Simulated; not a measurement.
Band-structure calculation, with input and output: SnO₂ (part 2 of 2)

The same run, continued: SnO₂ (Fddd, 6 atoms in the cell); DFT, HSE06, plane waves, PAW, no spin polarisation; cutoff 420 eV, 6×6×6 k-mesh, fixed occupations. The structure derives from a Materials Project entry. The geometry comes from this level: r2SCAN (a point of a series of strains). It belongs to a series of runs on one base structure; here: shear_xy strain +4.6%.

Geometry of the input (Å; fractional positions):
```
-1.9540  1.9540  5.1013
1.9540  -1.9540  5.1013
2.0452  2.0452  -5.1013
Sn 0.7500  0.2500  0.5000
Sn 0.0000  0.0000  0.0000
O  0.7964  0.7964  0.0000
O  0.9536  0.4536  0.5000
O  0.2036  0.2036  0.0000
O  0.5464  0.0464  0.5000
```

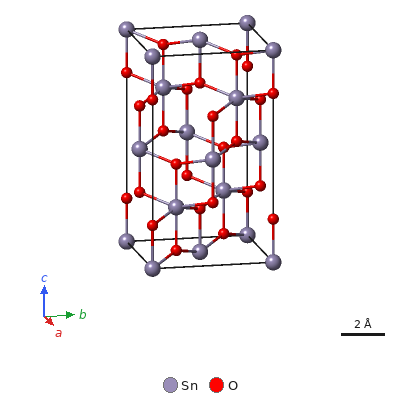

*The input geometry (ball-and-stick view of the cell 4 times as large as that of the calculation, set on its symmetry axes, seen slightly off an axis).*

File bands.tsv:
```
# k_distance	band_0	band_1	band_2	band_3	band_4	band_5	band_6	band_7	band_8	band_9	band_10	band_11	band_12	band_13	band_14	band_15	band_16	band_17	band_18	band_19	band_20	band_21	band_22	band_23	band_24	band_25	band_26	band_27	band_28	band_29	band_30
# fermi_ev = 5.803497
# lock_threshold_ev = 1e-6
# [0, 0, 0] at k_distance = 0.000000
# [0, 0, 0.5] at k_distance = 1.086158
# [0.25, 0.25, 0.25] at k_distance = 1.394081
# [0, 0.5, 0] at k_distance = 2.180235
# [0.5, 0.5, -0.5] at k_distance = 3.024542
# [0.2884139887, 0.7115860113, -0.2884139887] at k_distance = 3.689898
# [-0.2884139887, 0.2884139887, 0.2884139887] at k_distance = 4.351438
# [-0.0768279775, 0.0768279775, 0.5] at k_distance = 5.016794
# [0.5, 0.5, -0.0768279775] at k_distance = 5.678335
# [0.260417, 0.260417, 0.197917] at k_distance = 5.983154
# levels_relative_to = fermi_ev
# free_energy_ev = -14325.117030
# largest_residual_norms_ev = 2.123e-4 2.226e-4 1.888e-4 2.114e-4 2.470e-4 2.668e-4 2.198e-4 2.721e-4 2.543e-4 2.546e-4 2.324e-4 2.324e-4 2.442e-4 2.522e-4 1.036e-3 1.041e-3 1.292e-3 9.633e-4 1.173e-3 1.355e-3 1.037e-3 1.423e-3 1.138e-3 1.509e-3 1.053e-3 1.053e-3 1.730e-3 1.736e-3 1.776e-3 1.973e-3 1.622e-3
0.000000	-21.872490	-21.835378	-21.683105	-21.042245	-20.870182	-20.868477	-20.726928	-20.718605	-20.694628	-20.688913	-19.886062	-17.046750	-16.309231	-16.095503	-4.948606	-4.894253	-4.750817	-4.206241	-3.558801	-3.435131	-1.586024	-0.911867	-0.763233	-0.641598	-0.534023	-0.341849	3.363883	7.574988	11.232560	11.952465	11.957256
1.086158	-21.482890	-21.482890	-21.059179	-21.059179	-20.889189	-20.889189	-20.783031	-20.783031	-20.716353	-20.716353	-17.942750	-17.942750	-17.687461	-17.687461	-7.701934	-7.701934	-3.523593	-3.523593	-2.376256	-2.376256	-0.693331	-0.693331	-0.691449	-0.691449	-0.097549	-0.097549	9.505360	9.505360	9.524666	9.524666	10.931105
1.394081	-21.481998	-21.481998	-21.058101	-21.058101	-20.898019	-20.898019	-20.747536	-20.747536	-20.740176	-20.740176	-18.009996	-18.009996	-17.624639	-17.624639	-7.705751	-7.705751	-3.575215	-3.575215	-2.191154	-2.191154	-1.087402	-1.087402	-0.503867	-0.503867	-0.009768	-0.009768	9.431000	9.431000	9.928313	9.928313	10.426964
2.180235	-21.886964	-21.610865	-21.285025	-21.088632	-20.892108	-20.859819	-20.764018	-20.745253	-20.710735	-20.673071	-18.474217	-18.061932	-17.758586	-16.067570	-6.652319	-5.593556	-4.828929	-3.066418	-2.999592	-2.674513	-1.515506	-1.070192	-0.890644	-0.883743	-0.552544	-0.221530	6.933006	8.322270	9.812339	10.570112	12.029186
3.024542	-22.033315	-22.033315	-21.145783	-21.145783	-20.911229	-20.911229	-20.707165	-20.707165	-20.660899	-20.660899	-18.962793	-18.962793	-15.756213	-15.756213	-5.290824	-5.290824	-3.421959	-3.421959	-2.805864	-2.805864	-2.676711	-2.676711	-1.127530	-1.127530	-0.342568	-0.342568	6.132315	6.132315	9.519542	9.519542	14.088543
3.689898	-21.908802	-21.671132	-21.280448	-20.973878	-20.897413	-20.849026	-20.810416	-20.728698	-20.726335	-20.666110	-18.469494	-18.331170	-17.550830	-15.998225	-6.371935	-5.670296	-4.897455	-3.109932	-2.744029	-2.580744	-2.376890	-1.016059	-0.802583	-0.790167	-0.329433	-0.215683	6.859974	8.309515	9.521482	10.408577	12.710616
4.351438	-21.908802	-21.671132	-21.280448	-20.973878	-20.897413	-20.849026	-20.810416	-20.728698	-20.726335	-20.666110	-18.469494	-18.331170	-17.550830	-15.998225	-6.371935	-5.670296	-4.897455	-3.109932	-2.744029	-2.580744	-2.376890	-1.016059	-0.802583	-0.790167	-0.329433	-0.215683	6.859974	8.309515	9.521482	10.408577	12.710616
5.016794	-21.527137	-21.527137	-21.060594	-21.060594	-20.873991	-20.873991	-20.786000	-20.786000	-20.717555	-20.717555	-18.120825	-18.120825	-17.464848	-17.464848	-7.561078	-7.561078	-3.535538	-3.535538	-2.432033	-2.432033	-1.064835	-1.064835	-0.377278	-0.377278	-0.129763	-0.129763	8.856248	8.856248	9.976694	9.976694	11.099520
5.678335	-21.525026	-21.525026	-21.057071	-21.057071	-20.880941	-20.880941	-20.774741	-20.774741	-20.717878	-20.717878	-18.194992	-18.194992	-17.397198	-17.397198	-7.577020	-7.577020	-3.501683	-3.501683	-2.462387	-2.462387	-1.078332	-1.078332	-0.407926	-0.407926	-0.046151	-0.046151	8.910882	8.910882	10.103867	10.103867	10.736663
5.983154	-21.520349	-21.457830	-21.092751	-21.033743	-20.931132	-20.863090	-20.758200	-20.740943	-20.740388	-20.736567	-18.084033	-18.028621	-17.671960	-17.452055	-7.804643	-7.530567	-3.718601	-3.441096	-2.251513	-2.127370	-1.259973	-0.961155	-0.680938	-0.349766	-0.032787	-0.004777	9.073975	9.443819	9.997113	10.077398	10.406062
```

File rho_z.tsv:
```
# z_ang	rho[e/angstrom^3]
# format = dft-planar-average/11
# lattice	-1.954045966	1.954045966	5.101250136
# lattice	1.954045966	-1.954045966	5.101250136
# lattice	2.045229445	2.045229445	-5.101250136
# sites	6
# site	50	0.045591740	1.999637706	2.550625068
# site	50	0.000000000	0.000000000	0.000000000
# site	8	0.000000000	0.000000000	8.125284110
# site	8	0.045591740	1.999637706	4.627841229
# site	8	0.000000000	0.000000000	2.077216161
# site	8	0.045591740	1.999637706	0.473408907
0.000000	9.650194e-1
0.146605	9.473847e-1
0.293209	8.966707e-1
0.439814	8.191453e-1
0.586419	7.242871e-1
0.733023	6.234142e-1
0.879628	5.278825e-1
1.026233	4.471469e-1
1.172837	3.873559e-1
1.319442	3.512144e-1
1.466047	3.391990e-1
1.612651	3.512144e-1
1.759256	3.873559e-1
1.905861	4.471469e-1
2.052465	5.278825e-1
2.199070	6.234142e-1
2.345674	7.242871e-1
2.492279	8.191453e-1
2.638884	8.966707e-1
2.785488	9.473847e-1
2.932093	9.650194e-1
3.078698	9.473847e-1
3.225302	8.966707e-1
3.371907	8.191453e-1
3.518512	7.242871e-1
3.665116	6.234142e-1
3.811721	5.278825e-1
3.958326	4.471469e-1
4.104930	3.873559e-1
4.251535	3.512144e-1
4.398140	3.391990e-1
4.544744	3.512144e-1
4.691349	3.873559e-1
4.837954	4.471469e-1
4.984558	5.278825e-1
5.131163	6.234142e-1
5.277768	7.242871e-1
5.424372	8.191453e-1
5.570977	8.966707e-1
5.717582	9.473847e-1
```

File v_z.tsv:
```
# z_ang	v_es[eV]	v_tot[eV]
# format = dft-planar-average/11
# xc	hse06
# density_cutoff_ev	1680
# datasets	Sn=:simpson_from_first_knot:soft:fock:shift=0	O=:simpson_from_first_knot:soft:fock:shift=0
# lattice	-1.954045966	1.954045966	5.101250136
# lattice	1.954045966	-1.954045966	5.101250136
# lattice	2.045229445	2.045229445	-5.101250136
# sites	6
# site	50	0.045591740	1.999637706	2.550625068
# site	50	0.000000000	0.000000000	0.000000000
# site	8	0.000000000	0.000000000	8.125284110
# site	8	0.045591740	1.999637706	4.627841229
# site	8	0.000000000	0.000000000	2.077216161
# site	8	0.045591740	1.999637706	0.473408907
0.000000	6.160438e0	-2.810060e0
0.146605	6.181357e0	-2.766771e0
0.293209	6.244289e0	-2.639947e0
0.439814	6.346911e0	-2.439258e0
0.586419	6.477637e0	-2.183630e0
0.733023	6.620339e0	-1.895503e0
0.879628	6.775508e0	-1.582935e0
1.026233	6.962499e0	-1.241012e0
1.172837	7.189541e0	-8.814164e-1
1.319442	7.422856e0	-5.584410e-1
1.466047	7.532396e0	-4.171919e-1
1.612651	7.422856e0	-5.584410e-1
1.759256	7.189541e0	-8.814164e-1
1.905861	6.962499e0	-1.241012e0
2.052465	6.775508e0	-1.582935e0
2.199070	6.620339e0	-1.895503e0
2.345674	6.477637e0	-2.183630e0
2.492279	6.346911e0	-2.439258e0
2.638884	6.244289e0	-2.639947e0
2.785488	6.181357e0	-2.766771e0
2.932093	6.160438e0	-2.810060e0
3.078698	6.181357e0	-2.766771e0
3.225302	6.244289e0	-2.639947e0
3.371907	6.346911e0	-2.439258e0
3.518512	6.477637e0	-2.183630e0
3.665116	6.620339e0	-1.895503e0
3.811721	6.775508e0	-1.582935e0
3.958326	6.962499e0	-1.241012e0
4.104930	7.189541e0	-8.814164e-1
4.251535	7.422856e0	-5.584410e-1
4.398140	7.532396e0	-4.171919e-1
4.544744	7.422856e0	-5.584410e-1
4.691349	7.189541e0	-8.814164e-1
4.837954	6.962499e0	-1.241012e0
4.984558	6.775508e0	-1.582935e0
5.131163	6.620339e0	-1.895503e0
5.277768	6.477637e0	-2.183630e0
5.424372	6.346911e0	-2.439258e0
5.570977	6.244289e0	-2.639947e0
5.717582	6.181357e0	-2.766771e0
```

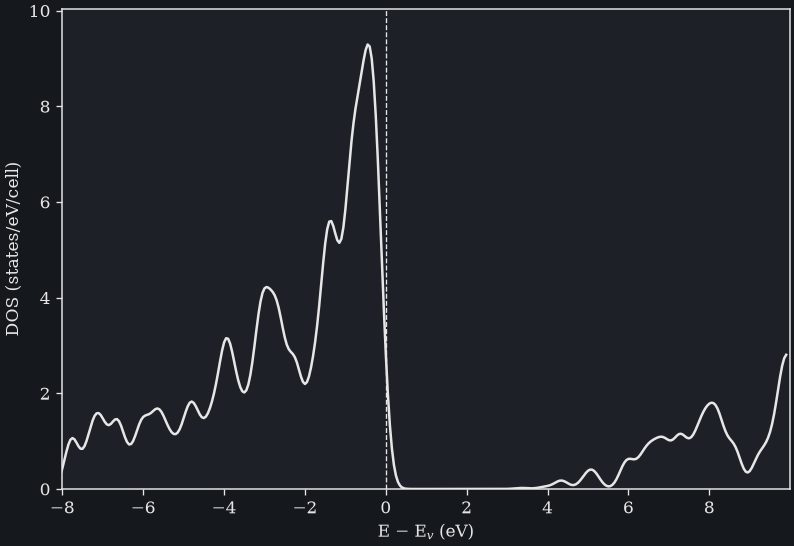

*Density of states (the curve is built from the levels of the k mesh with Gaussians 0.4 eV wide, which also blur the band edges), with energies from the valence-band top.*

There is a gap of 3.36 eV on the k-point mesh. Small ripples come from the finite k-point mesh.

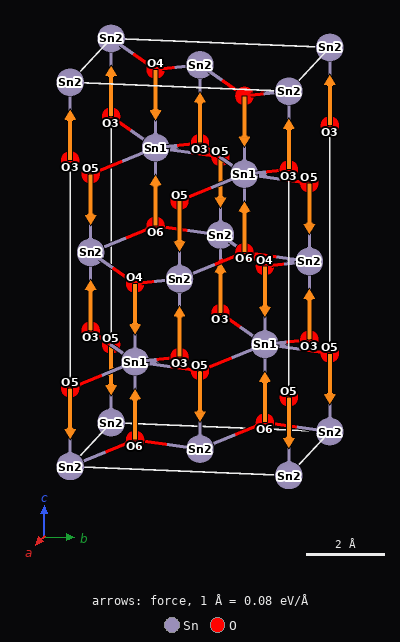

*Forces on the atoms as orange arrows (ball-and-stick view of the cell 4 times as large as that of the calculation, set on its symmetry axes, seen slightly off an axis; atoms are numbered from 1 in the order of the input).*

The largest act on all 4 O atoms (0.11 eV/Å). The geometry is not a stationary point of this energy.

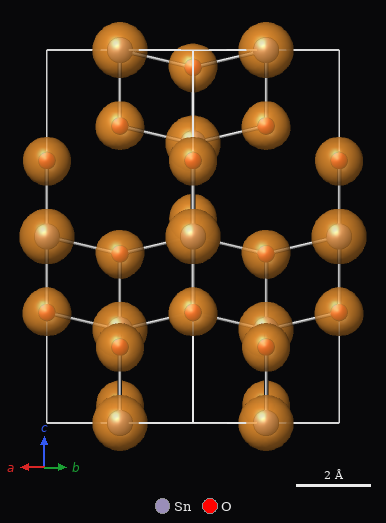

*Isosurface of the valence pseudo-density at 1.5 e/Å³ (orange), seen along [110]. Sticks mark near contacts. The outline is the cell set on symmetry axes.*

At this value the density breaks into separate islands; it holds about 60 % of the electrons treated as valence (semicore included). It is pinched off along the Sn–O (2.06 Å) contacts. On the grid the lowest density along these lines, outside the cores, is 0.66 e/Å³ (Sn–O, 2.06 Å). In a PAW calculation such maps are meaningful between the atoms, not at the nuclei.

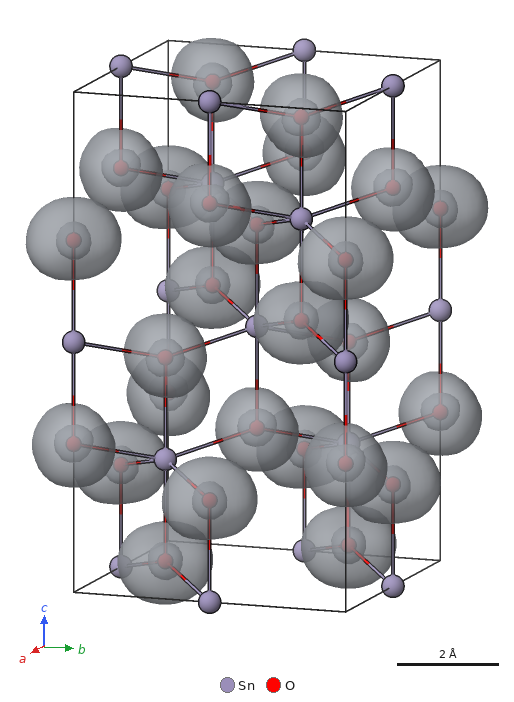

*Isosurface of the electron localisation function at 0.7 (grey), seen slightly off an axis. Core shells and regions of very low density are left out. Sticks mark near contacts. The outline is the cell set on symmetry axes.*

Profiles from the grid: Sn–O (2.06 Å): the ELF is about 0.25 at the midpoint.

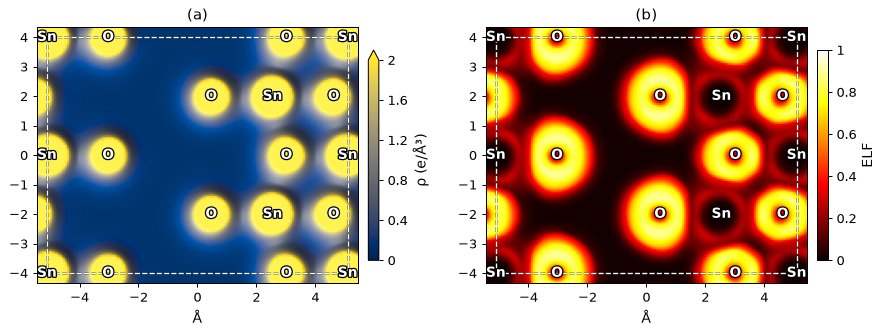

*(a) valence electron density; (b) ELF on the (110) plane of the conventional cell.*

Atoms in the plane: Sn and O. Sn–O (2.06 Å): ρ is about 0.66 e/Å³ halfway; the ELF is about 0.25 at the midpoint. Away from the nuclei the density in this plane falls to 0.01 e/Å³ at its lowest.

The HSE06 single point behind this (6 atoms in its input) took 3.2 min of wall time on 4 threads of Arm Neoverse V2, with a peak memory of 3.6 GiB. Command: `dft run input.yaml --threads 4 --pin off --max-ram 4608MiB --backend cpu --events-out ev --progress --plain --runs-dir out`. The host was shared, so the time is rough. The program was a development build.
